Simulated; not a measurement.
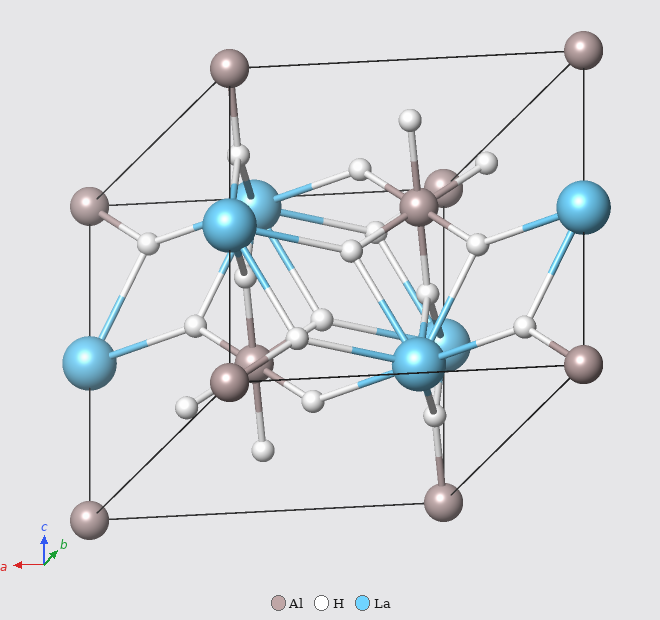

Ball-and-stick model, viewed from a general direction. The conventional unit cell is outlined; an atom on or near a face, edge or corner is repeated at each equivalent position.

LaAlH$_{6}$, space group R-3m (No. 166), a = 6.44 Å, b = 6.44 Å, c = 6.25 Å, α = 90.00°, β = 90.00°, γ = 120.00°.

Run with DFT PBEsol, scalar-relativistic, plane waves, PAW and these settings: an energy cutoff of 420 eV, k-points about 0.25 Å⁻¹ apart, Gaussian smearing of 0.02 eV, no spin polarisation.

Question: What is the band gap, if any?

Answer: A semiconductor at this level, with a gap of 2.35 eV on the k-mesh (the true edges may lie between mesh points, so the gap can be somewhat smaller).

Provenance: a structure listed in the Materials Project. What is shown is the relaxed result from DFT PBEsol, scalar-relativistic, plane waves, PAW.

Timing: the PBEsol cell relaxation behind this (8 atoms in its input) needed 4.2 s of wall time on 8 threads of Arm Neoverse V1, with a peak memory of 0.47 GiB. The host was shared, so the time is rough. The program was a development build.
